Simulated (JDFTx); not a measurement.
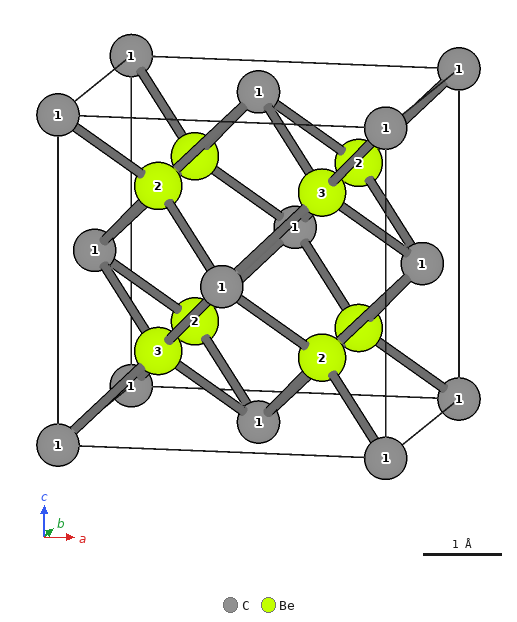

Figure 1. The structure as given in the input (ball-and-stick view of the cell 4 times as large as that of the calculation, set on its symmetry axes, seen slightly off an axis; atoms are numbered from 1 in the order of the input). An atom can appear more than once, as a periodic image.

**Electronic-structure run of Be₂C**

Be₂C (Fm-3m, 3 atoms in the cell), computed with Kohn-Sham DFT of a periodic cell, PBEsol, SG15-PBE-1.2, no spin polarisation (JDFTx 1.7.0 (patched build)).

The structure derives from an entry of the Crystallography Open Database.

The input
```
lattice \
    0.0000000000     4.0912570598     4.0912570598 \
    4.0912570598     0.0000000000     4.0912570598 \
    4.0912570598     4.0912570598     0.0000000000
coords-type Cartesian
ion C      0.0000000000     0.0000000000     0.0000000000 1
ion Be     6.1368855897     6.1368855897     6.1368855897 1
ion Be     2.0456285299     2.0456285299     2.0456285299 1

ion-species pseudo/C.upf
ion-species pseudo/Be.upf
elec-cutoff 50 400
elec-ex-corr gga-PBEsol
elec-smearing Fermi 0.0018374661
elec-n-bands 11
electronic-minimize nIterations 30 energyDiffThreshold 1e-06
davidson-band-ratio 1.3
forces-output-coords Cartesian
include path.kpoints
symmetries none
fix-electron-density run.$VAR

dump-name bands.$VAR
dump End Ecomponents EigStats BandEigs Kpoints Forces
```

File path.kpoints
```
kpoint +0.0000000000 +0.0000000000 +0.0000000000 0.020000000000
kpoint +0.0714285714 +0.0000000000 +0.0714285714 0.020000000000
kpoint +0.1428571429 +0.0000000000 +0.1428571429 0.020000000000
kpoint +0.2142857143 +0.0000000000 +0.2142857143 0.020000000000
kpoint +0.2857142857 +0.0000000000 +0.2857142857 0.020000000000
kpoint +0.3571428571 +0.0000000000 +0.3571428571 0.020000000000
kpoint +0.4285714286 +0.0000000000 +0.4285714286 0.020000000000
kpoint +0.5000000000 +0.0000000000 +0.5000000000 0.020000000000
kpoint +0.5000000000 +0.0833333333 +0.5833333333 0.020000000000
kpoint +0.5000000000 +0.1666666667 +0.6666666667 0.020000000000
kpoint +0.5000000000 +0.2500000000 +0.7500000000 0.020000000000
kpoint +0.4375000000 +0.3125000000 +0.7500000000 0.020000000000
kpoint +0.3750000000 +0.3750000000 +0.7500000000 0.020000000000
kpoint +0.3281250000 +0.3281250000 +0.6562500000 0.020000000000
kpoint +0.2812500000 +0.2812500000 +0.5625000000 0.020000000000
kpoint +0.2343750000 +0.2343750000 +0.4687500000 0.020000000000
kpoint +0.1875000000 +0.1875000000 +0.3750000000 0.020000000000
kpoint +0.1406250000 +0.1406250000 +0.2812500000 0.020000000000
kpoint +0.0937500000 +0.0937500000 +0.1875000000 0.020000000000
kpoint +0.0468750000 +0.0468750000 +0.0937500000 0.020000000000
kpoint +0.0000000000 +0.0000000000 +0.0000000000 0.020000000000
kpoint +0.0833333333 +0.0833333333 +0.0833333333 0.020000000000
kpoint +0.1666666667 +0.1666666667 +0.1666666667 0.020000000000
kpoint +0.2500000000 +0.2500000000 +0.2500000000 0.020000000000
kpoint +0.3333333333 +0.3333333333 +0.3333333333 0.020000000000
kpoint +0.4166666667 +0.4166666667 +0.4166666667 0.020000000000
kpoint +0.5000000000 +0.5000000000 +0.5000000000 0.020000000000
kpoint +0.5250000000 +0.4500000000 +0.5250000000 0.020000000000
kpoint +0.5500000000 +0.4000000000 +0.5500000000 0.020000000000
kpoint +0.5750000000 +0.3500000000 +0.5750000000 0.020000000000
kpoint +0.6000000000 +0.3000000000 +0.6000000000 0.020000000000
kpoint +0.6250000000 +0.2500000000 +0.6250000000 0.020000000000
kpoint +0.5625000000 +0.2500000000 +0.6875000000 0.020000000000
kpoint +0.5000000000 +0.2500000000 +0.7500000000 0.020000000000
kpoint +0.5000000000 +0.2916666667 +0.7083333333 0.020000000000
kpoint +0.5000000000 +0.3333333333 +0.6666666667 0.020000000000
kpoint +0.5000000000 +0.3750000000 +0.6250000000 0.020000000000
kpoint +0.5000000000 +0.4166666667 +0.5833333333 0.020000000000
kpoint +0.5000000000 +0.4583333333 +0.5416666667 0.020000000000
kpoint +0.5000000000 +0.5000000000 +0.5000000000 0.020000000000
kpoint +0.4791666667 +0.4791666667 +0.5416666667 0.020000000000
kpoint +0.4583333333 +0.4583333333 +0.5833333333 0.020000000000
kpoint +0.4375000000 +0.4375000000 +0.6250000000 0.020000000000
kpoint +0.4166666667 +0.4166666667 +0.6666666667 0.020000000000
kpoint +0.3958333333 +0.3958333333 +0.7083333333 0.020000000000
kpoint +0.3750000000 +0.3750000000 +0.7500000000 0.020000000000
kpoint +0.6250000000 +0.2500000000 +0.6250000000 0.020000000000
kpoint +0.5833333333 +0.1666666667 +0.5833333333 0.020000000000
kpoint +0.5416666667 +0.0833333333 +0.5416666667 0.020000000000
kpoint +0.5000000000 +0.0000000000 +0.5000000000 0.020000000000
```

Run as:
```bash
jdftx -c 1 -i bands.in -o bands.out
```

Output
```
*************** JDFTx 1.7.0 (patched build) ***************

Input parsed successfully to the following command list (including defaults):
[... the input with its defaults ...]

---------- Initializing the Grid ----------
R =
[            0      4.09126      4.09126  ]
[      4.09126            0      4.09126  ]
[      4.09126      4.09126            0  ]
unit cell volume = 136.962
G =
[   -0.76788    0.76788    0.76788  ]
[    0.76788   -0.76788    0.76788  ]
[    0.76788    0.76788   -0.76788  ]
Minimum fftbox size, Smin = [  56  56  56  ]
Chosen fftbox size, S = [  56  56  56  ]

---------- Initializing tighter grid for wavefunction operations ----------
R =
[            0      4.09126      4.09126  ]
[      4.09126            0      4.09126  ]
[      4.09126      4.09126            0  ]
unit cell volume = 136.962
G =
[   -0.76788    0.76788    0.76788  ]
[    0.76788   -0.76788    0.76788  ]
[    0.76788    0.76788   -0.76788  ]
Minimum fftbox size, Smin = [  40  40  40  ]
Chosen fftbox size, S = [  40  40  40  ]

---------- Exchange Correlation functional ----------
Initalized PBEsol GGA exchange.
Initalized PBEsol GGA correlation.

---------- Setting up pseudopotentials ----------
Width of ionic core gaussian charges (only for fluid interactions / plotting) set to 0

Reading pseudopotential file 'pseudo/C.upf':
  'C' pseudopotential, 'PBE' functional
  Generated using ONCVPSP code by D. R. Hamann
  4 valence electrons, 0 orbitals, 4 projectors, 602 radial grid points, with lMax = 1
  Core radius for overlap checks: 1.23 bohrs.

Reading pseudopotential file 'pseudo/Be.upf':
  'Be' pseudopotential, 'PBE' functional
  Generated using ONCVPSP code by D. R. Hamann
  4 valence electrons, 0 orbitals, 4 projectors, 602 radial grid points, with lMax = 1
  Core radius for overlap checks: 1.95 bohrs.

Initialized 2 species with 3 total atoms.

Folded 50 k-points by 1x1x1 to 50 k-points.

---------- Setting up k-points, bands, fillings ----------
No reducable k-points.
Computing the number of bands and number of electrons
Calculating initial fillings.
nElectrons:  12.000000   nBands: 11   nStates: 50

----- Setting up reduced wavefunction bases (one per k-point) -----
average nbasis = 2311.560 , ideal nbasis = 2312.860

---------- Setting up ewald sum ----------
Optimum gaussian width for ewald sums = 1.736756 bohr.
Real space sum over 1331 unit cells with max indices [  5  5  5  ]
Reciprocal space sum over 3375 terms with max indices [  7  7  7  ]

---------- Allocating electronic variables ----------
Reading n from file 'run.n' ... done
Initializing wave functions:  (No orbitals for LCAO)  bandwidth-limited random numbers

----------- Band structure minimization -------------
Minimization will be done independently for each quantum number.

---- Minimization of quantum number:     0  [ +0.0000000 +0.0000000 +0.0000000 ]  0.040000000 ----
BandDavidson: Iter:   0  Eband: +0.190469094338147
BandDavidson: Iter:   1  Eband: -0.035012039180758  dEband: -2.254811e-01
BandDavidson: Iter:   2  Eband: -0.093361310820063  dEband: -5.834927e-02
BandDavidson: Iter:   3  Eband: -0.099262949333605  dEband: -5.901639e-03
[... 663 lines of inner loops ...]
BandDavidson: Iter:   9  Eband: -0.094617628544592  dEband: -3.352897e-06
BandDavidson: Iter:  10  Eband: -0.094618372030354  dEband: -7.434858e-07
BandDavidson: Converged (dEband<1.000000e-06)
	FillingsUpdate:  mu: +0.399889245  nElectrons: 12.000000

Dumping 'bands.eigStats' ...
	eMin: -3.270041 at state 0 ( [ +0.000000 +0.000000 +0.000000 ] spin 0 )
	HOMO: +0.379181 at state 20 ( [ +0.000000 +0.000000 +0.000000 ] spin 0 )
	mu  : +0.399889
	LUMO: +0.418451 at state 49 ( [ +0.500000 +0.000000 +0.500000 ] spin 0 )
	eMax: +0.940823 at state 49 ( [ +0.500000 +0.000000 +0.500000 ] spin 0 )
	HOMO-LUMO gap: +0.039270
	Optical gap  : +0.149085 at state 20 ( [ +0.000000 +0.000000 +0.000000 ] spin 0 )
Done!
```

Key numbers

- outcome: converged
- space group (tolerance 0.01 Å): Fm-3m (225)
- electrons treated: 12
- gap on the band path: 1.07 eV
- hardware: 1 thread of AMD EPYC (Zen 3), 192 GiB of memory available, shared host
- wall time: 22 s
- peak memory: 0.08 GiB
